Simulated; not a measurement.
## Single-point calculation of Ta27N28 (part 2 of 2)

The same run, continued: Ta27N28 (defect cell, 55 atoms in the cell); DFT PBE, scalar-relativistic, plane waves, PAW, spin-polarised; cutoff 420 eV, 3×3×2 k-mesh, Gaussian smearing of 0.05 eV, collinear spins. The structure derives from an entry of the Crystallography Open Database.

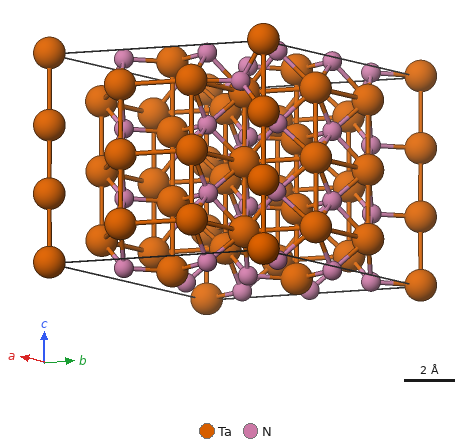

Fig. 1: The structure as given in the input (ball-and-stick view of the cell of the calculation, seen at an oblique angle).

**The program's output, continued**
```
  atom  54  N      0.00324904    -0.00726257    -0.00069754
  atom  55  N      0.00010353    -0.00915794     0.00455134
  max |Σ_I F_I| component: 2.19e-6 eV/Å
--- Band table (eV; the first three rows and the last of 20) ---
  k-point 0 ↑: bands = ["-49.5232", "-49.5078", "-49.4931", "-49.4920", "-49.4878", "-49.4801", "-49.4765", "-49.4730", "-49.4727", "-49.4595", ... 56 levels left out ..., "-15.8551", "-15.8549", "-15.8539", "-15.8517", "-15.8446", "-15.8139", "-15.7911", "-15.7838", "-15.7729", "-15.7694", "-15.7693", "-15.7633", "-15.7402", "-15.7308", "-15.6871", "-15.6139", "-15.6137", "-15.5958", "-15.5951", "-15.5729", "-15.5694", "-15.5514", "-15.5481", "-15.5479", "-15.5470", "-15.5452", "-15.5382", "-15.4929", "-15.4924",
      "-15.4772", "-15.4756", "-15.4530", "-15.4491", "-15.4445", "-15.4390", "-15.4309", "-15.4305", "-15.4168", "-15.4112", "-14.9587", "-14.9405", "-14.8671", "1.4413", "2.8727", "2.9136", "2.9190", "2.9635", "3.0439", "3.1119", "3.3885", "3.3991", "3.4564", "3.5069", "3.6342", "3.6969", "3.6992", "3.7056", "3.7156", "3.7166", "3.7325", "3.7516", "3.7895", "3.7913", "3.8153", "3.8481", "3.8706", "3.8792", "4.2299", "4.2406",
      "4.9957", "10.4591", "11.4103", "11.5020", "11.5392", "11.5760", "11.5774", "11.6066", "11.6142", "11.6555", "11.7121", "11.7253", "11.7293", "11.7351", "11.7355", "11.7981", "11.8074", "11.8929", "11.9117", "11.9943", "12.0299", "12.0988", "12.1124", "12.1368", "12.1625", "12.3989", "12.7531", "12.8836", "12.9108", "12.9654", "12.9893", "13.0356", "13.0471", "13.0752", "13.0955", "13.1263", "13.1316", "13.1740", "13.2462", "13.2865",
      "13.3258", "13.3481", "13.6700", "13.7163", "13.7543", "13.8017", "13.8439", "13.8652", "13.9079", "13.9193", "14.0110", "14.0483", "14.0743", "14.0978", "14.1828", "14.3514", "14.6311", "14.6674", "14.7430", "14.7812", "14.7920", "14.8078", "14.8082", "14.8219", "14.8444", "14.8983", "14.9196", "14.9358", "14.9568", "15.0479", "15.1478", "15.1591", "15.1907", "15.2046", "15.2557", "15.2689", "15.2869", "15.3346", "15.3505", "15.5676",
      "15.6496", "15.7787", "15.8446", "16.0911", "16.3760", "16.6678", "16.9007", "16.9412", "17.2793", "17.3100", "17.3434", "17.4276", "17.5011", "17.5690", "17.6100", "17.7876", "17.8646", "17.8682", "17.8763", "17.8820", "17.9202", "17.9270", "17.9548", "17.9937", "18.0166", "18.0551", "18.4977", "18.6073", "18.8987", "19.0127", "19.9184", "20.0598", "20.4495", "20.6579", "21.0117", "21.1456", "21.2863", "21.3267", "21.3469", "21.3645",
      "21.3751", "21.4009", "21.4161", "21.4290", "21.4883", "21.4934", "21.4942", "21.5357", "21.5464", "21.6222", "21.6948"]
  k-point 1 ↑: bands = ["-49.5125", "-49.5118", "-49.4975", "-49.4964", "-49.4828", "-49.4817", "-49.4789", "-49.4696", "-49.4688", "-49.4688", ... 56 levels left out ..., "-15.9420", "-15.9400", "-15.9392", "-15.9374", "-15.9310", "-15.9064", "-15.8752", "-15.8395", "-15.8345", "-15.8233", "-15.8161", "-15.8071", "-15.8039", "-15.7610", "-15.7454", "-15.6185", "-15.6052", "-15.6042", "-15.6012", "-15.5998", "-15.5918", "-15.5828", "-15.5615", "-15.5607", "-15.5601", "-15.5560", "-15.5491", "-15.5486", "-15.5419",
      "-15.5374", "-15.4839", "-15.4835", "-15.4641", "-15.4536", "-15.4490", "-15.4315", "-15.1561", "-15.1552", "-15.1226", "-15.1038", "-15.0989", "-14.9786", "1.9260", "1.9580", "3.1584", "3.1619", "3.1739", "3.1938", "3.2020", "3.2193", "3.2278", "3.2693", "3.2976", "3.3010", "3.6026", "3.6140", "3.6818", "3.6831", "3.7305", "3.7353", "3.7999", "3.9328", "3.9487", "4.0009", "4.0169", "4.0719", "4.0886", "4.1178", "4.1250",
      "4.9399", "10.8729", "11.3129", "11.3299", "11.4505", "11.4756", "11.5434", "11.6155", "11.6740", "11.6881", "11.6976", "11.7383", "11.7416", "11.7518", "11.7600", "11.7626", "11.7708", "11.7968", "11.8053", "11.9102", "11.9584", "12.0948", "12.4106", "12.5037", "12.5050", "12.5738", "12.5742", "12.6088", "12.7386", "12.7708", "12.7844", "12.7994", "12.8657", "12.9419", "13.0632", "13.1247", "13.2749", "13.3062", "13.5063", "13.5342",
      "13.5887", "13.6400", "13.7346", "13.7851", "13.7911", "13.8240", "13.8319", "13.8518", "13.9055", "13.9441", "13.9463", "14.0174", "14.0720", "14.1044", "14.1505", "14.2978", "14.4716", "14.4791", "14.5471", "14.5515", "14.6038", "14.6263", "14.7320", "14.7758", "14.8945", "14.9148", "14.9230", "14.9519", "14.9758", "14.9930", "14.9950", "15.0246", "15.0354", "15.0842", "15.1757", "15.3727", "15.4160", "15.5609", "15.5921", "15.7271",
      "15.8276", "15.8586", "15.9410", "16.3468", "16.7184", "16.9884", "16.9911", "17.0389", "17.0717", "17.1575", "17.1855", "17.2647", "17.4044", "17.4326", "17.5818", "17.7476", "17.8145", "17.8221", "17.8422", "17.8465", "17.8812", "17.9119", "18.0313", "18.1027", "18.1572", "18.2118", "18.2470", "18.3632", "18.3716", "18.4342", "19.0784", "19.5862", "20.8097", "20.8875", "20.9121", "20.9581", "21.1554", "21.1838", "21.2118", "21.2560",
      "21.2646", "21.2672", "21.2688", "21.2831", "21.3510", "21.4644", "21.5084", "21.6032", "21.6089", "21.6167", "21.6971"]
  k-point 2 ↑: bands = ["-49.5224", "-49.5085", "-49.4949", "-49.4908", "-49.4873", "-49.4787", "-49.4773", "-49.4736", "-49.4732", "-49.4604", ... 56 levels left out ..., "-15.8721", "-15.8707", "-15.8633", "-15.8389", "-15.8332", "-15.8080", "-15.7984", "-15.7932", "-15.7868", "-15.7840", "-15.7754", "-15.7741", "-15.7306", "-15.7259", "-15.6915", "-15.6324", "-15.6230", "-15.6043", "-15.5976", "-15.5882", "-15.5766", "-15.5570", "-15.5549", "-15.5531", "-15.5522", "-15.5503", "-15.5397", "-15.5038", "-15.4959",
      "-15.4769", "-15.4749", "-15.4563", "-15.4503", "-15.4477", "-15.4346", "-15.4286", "-15.4275", "-15.4152", "-15.4111", "-14.9586", "-14.9405", "-14.8670", "1.6830", "2.2968", "2.6563", "2.9874", "3.1330", "3.1918", "3.3133", "3.3521", "3.3695", "3.4347", "3.4585", "3.6791", "3.6901", "3.6952", "3.7177", "3.7204", "3.7428", "3.7485", "3.7609", "3.7857", "3.8054", "3.8802", "3.8943", "3.9821", "4.0018", "4.0031", "4.1779",
      "4.9782", "10.6853", "11.1360", "11.1457", "11.2203", "11.3422", "11.3983", "11.4350", "11.4919", "11.5052", "11.5894", "11.7385", "11.7414", "11.8468", "11.9144", "11.9797", "12.0204", "12.1315", "12.1373", "12.2007", "12.2295", "12.2937", "12.3264", "12.4437", "12.4583", "12.5418", "12.5455", "12.6118", "12.7260", "12.8220", "12.8551", "12.9296", "12.9301", "12.9618", "13.0480", "13.0675", "13.1199", "13.2361", "13.3106", "13.3685",
      "13.4474", "13.5468", "13.5629", "13.7084", "13.7803", "13.8009", "13.8127", "13.8822", "13.9623", "13.9861", "14.0227", "14.0368", "14.0845", "14.0967", "14.1494", "14.1680", "14.1808", "14.4554", "14.5300", "14.6063", "14.6824", "14.6995", "14.8101", "14.8778", "14.9427", "15.0133", "15.0665", "15.0751", "15.1618", "15.1822", "15.2158", "15.2205", "15.2278", "15.2644", "15.3064", "15.4053", "15.4481", "15.5205", "15.6274", "15.7582",
      "15.7597", "15.8973", "15.9044", "16.0380", "16.0501", "16.5120", "16.6138", "16.7044", "16.9835", "17.1756", "17.2211", "17.4341", "17.4428", "17.4581", "17.4846", "17.5410", "17.6719", "17.6898", "17.8323", "17.8752", "17.9738", "18.1222", "18.1430", "18.2295", "18.6894", "18.7364", "18.7624", "18.8211", "18.8483", "19.5166", "19.7400", "20.1052", "20.6238", "20.6519", "20.7381", "20.8772", "20.8848", "20.8920", "20.9532", "20.9837",
      "21.0317", "21.0387", "21.0520", "21.0590", "21.1749", "21.2620", "21.3007", "21.4660", "21.4832", "21.5107", "21.5273"]
  k-point 9 ↓: bands = ["-49.5112", "-49.5109", "-49.4996", "-49.4983", "-49.4815", "-49.4810", "-49.4776", "-49.4743", "-49.4693", "-49.4652", ... 56 levels left out ..., "-15.9195", "-15.9156", "-15.9150", "-15.9125", "-15.9074", "-15.9054", "-15.8813", "-15.8550", "-15.8535", "-15.8459", "-15.8354", "-15.8321", "-15.7946", "-15.7726", "-15.7566", "-15.6208", "-15.6094", "-15.6080", "-15.6031", "-15.6021", "-15.5871", "-15.5796", "-15.5752", "-15.5744", "-15.5654", "-15.5605", "-15.5531", "-15.5496", "-15.5459",
      "-15.5400", "-15.4943", "-15.4934", "-15.4687", "-15.4582", "-15.4510", "-15.4314", "-15.1552", "-15.1547", "-15.1220", "-15.1032", "-15.0984", "-14.9780", "2.1326", "2.1603", "2.6727", "2.6809", "2.9727", "2.9878", "3.2188", "3.2630", "3.3253", "3.3719", "3.5134", "3.5349", "3.5881", "3.6593", "3.7759", "3.8120", "3.8528", "3.8660", "3.8743", "3.9093", "3.9166", "3.9427", "4.0016", "4.0088", "4.0488", "4.0867", "4.1058",
      "4.9190", "10.8667", "11.1039", "11.1140", "11.2597", "11.3588", "11.3934", "11.4712", "11.5009", "11.5430", "11.5684", "11.6830", "11.8628", "11.9318", "11.9535", "12.0206", "12.0539", "12.0568", "12.1018", "12.1368", "12.1467", "12.2588", "12.2674", "12.2943", "12.3219", "12.3951", "12.5216", "12.5807", "12.6340", "12.7407", "12.8270", "12.8786", "12.8857", "13.0000", "13.2768", "13.2904", "13.4218", "13.4563", "13.4770", "13.5302",
      "13.5505", "13.6219", "13.6859", "13.7270", "13.7537", "13.7959", "13.8478", "13.8595", "13.8845", "13.9418", "13.9912", "14.0114", "14.0539", "14.0644", "14.0706", "14.1054", "14.1338", "14.2395", "14.2445", "14.3576", "14.4339", "14.6860", "14.7322", "14.7841", "14.7846", "14.7968", "14.8775", "14.9484", "15.0688", "15.1190", "15.3682", "15.3738", "15.4265", "15.4601", "15.5036", "15.5112", "15.5407", "15.6097", "15.6531", "15.6844",
      "15.7859", "15.8200", "15.8583", "16.3775", "16.6482", "16.7461", "16.7777", "16.9629", "16.9923", "17.0917", "17.1040", "17.1853", "17.4036", "17.4703", "17.6096", "17.6192", "17.7764", "17.7814", "17.8388", "17.8561", "17.8848", "17.9351", "17.9945", "18.0730", "18.0946", "18.1854", "18.2824", "18.3756", "18.7630", "18.9076", "19.7253", "19.8856", "20.3076", "20.5468", "20.5692", "20.6682", "20.6959", "20.8535", "20.9120", "20.9818",
      "20.9932", "21.1139", "21.1292", "21.2950", "21.3133", "21.3548", "21.4484", "21.5466", "21.5626", "21.5949", "21.5982"]
--- Löwdin populations: 55 sites ---
  site symbol       q [e]    m [muB]
     0     Ta     12.1439     0.0000
     1     Ta     12.1439     0.0000
     2     Ta     12.1531    -0.0000
     3     Ta     12.1342     0.0000
     4     Ta     12.1342     0.0000
     5     Ta     12.1340    -0.0000
     6     Ta     12.1290     0.0000
     7     Ta     12.1289     0.0000
     8     Ta     12.0103    -0.0000
     9     Ta     12.1342     0.0000
    10     Ta     12.1341     0.0000
    11     Ta     12.1340    -0.0000
    12     Ta     12.1289     0.0000
    13     Ta     12.1290     0.0000
    14     Ta     12.0104    -0.0000
    15     Ta     12.1439     0.0000
    16     Ta     12.1439     0.0000
    17     Ta     12.1531    -0.0000
    18     Ta     12.2342     0.0000
    19     Ta     12.4394    -0.0000
    20     Ta     12.2341     0.0000
    21     Ta     12.3655     0.0000
    22     Ta     12.4020    -0.0000
    23     Ta     12.3654     0.0000
    24     Ta     12.3654     0.0000
    25     Ta     12.3978    -0.0000
    26     Ta     12.3654     0.0000
    27      N      5.6795     0.0000
    28      N      5.6815     0.0000
    29      N      5.6795     0.0000
    30      N      5.6872    -0.0000
    31      N      5.6825     0.0000
    32      N      5.6872    -0.0000
    33      N      5.6871    -0.0000
    34      N      5.6829     0.0000
    35      N      5.6871    -0.0000
    36      N      5.6871    -0.0000
    37      N      5.6829     0.0000
    38      N      5.6871    -0.0000
    39      N      5.6795     0.0000
    40      N      5.6814     0.0000
    41      N      5.6795     0.0000
    42      N      5.6873    -0.0000
    43      N      5.6825     0.0000
    44      N      5.6873    -0.0000
    45      N      5.6866     0.0000
    46      N      5.6737     0.0000
    47      N      5.6866     0.0000
    48      N      5.6843    -0.0000
    49      N      5.6802     0.0000
    50      N      5.6843    -0.0000
    51      N      5.6865     0.0000
    52      N      5.6833     0.0000
    53      N      5.6865     0.0000
    54      N      5.6301    -0.0000
  spilling = 0.005126 (of n_electrons = 491.000000)
--- Band densities, each state counted as filled ---
  window                                       electrons  max residual (eV)  cut levels
  e_range: [-0.25, 0.25]             1.555556 + 1.555556             3.3e-6           0
  e_range: [-1.2, 0]                 4.055556 + 4.055556             4.0e-6           0
  e_range: [0, 1.2]                  7.777778 + 7.777778             2.8e-6           0
```

**Key numbers**

| quantity | value |
| --- | --- |
| outcome | converged |
| electrons treated | 491 |
| free energy | −278984.6771 eV |
| Fermi energy | 19.711 eV |
| gap on the k-point mesh | none (metallic) |
| net moment of the cell | 0.00 μB |
| integrated absolute moment | 0.00 μB |
| largest force (length of the vector) | 0.015 eV/Å |
| wall time | 27 min (CPU time 3.5 h) |
| peak memory | 8.2 GiB |

**Remarks**

Spin–orbit coupling is left out, which matters for Ta.

Hardware: 8 threads of Arm Neoverse N1. The host was shared with other jobs. The program was a development build.
